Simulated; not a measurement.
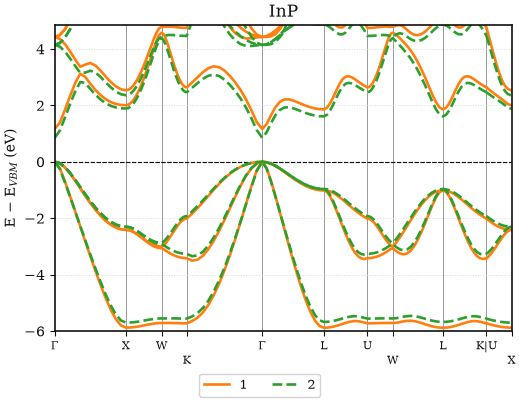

Band structures of zincblende InP, space group F-43m (No. 216), 2 atoms in the primitive cell (cubic a = 5.861 Å), by two methods on the same cell. Each is counted from its own valence-band top.

Which curve is which? The methods: r2SCAN, RPBE.

Answer. 1 is r2SCAN; 2 is RPBE. r2SCAN gives a gap of 1.16 eV along the path and RPBE gives a gap of 0.85 eV along the path.

Settings. r2SCAN: built-in PAW, no spin polarisation, no spin-orbit coupling, 8×8×8 k mesh, 500 eV cutoff, Fermi-Dirac smearing of 0.05 eV. RPBE: built-in PAW, no spin polarisation, no spin-orbit coupling, 8×8×8 k mesh, 420 eV cutoff, Fermi-Dirac smearing of 0.05 eV.

Bands are joined in order of energy. The cell is at 5 GPa in RPBE and 2 GPa in r2SCAN. Spin-orbit coupling is left out, which matters for In. The PAW data sets were made with another functional. LDA, GGA and most meta-GGA functionals understate gaps.

Wall times with 2 atoms in the input: RPBE band structure, 3.4 s; r2SCAN band structure, 7.2 s. They ran on 2 threads of Arm Neoverse V2. This isn't a like-for-like benchmark. The hosts were shared, so the times are rough. The program was a development build.
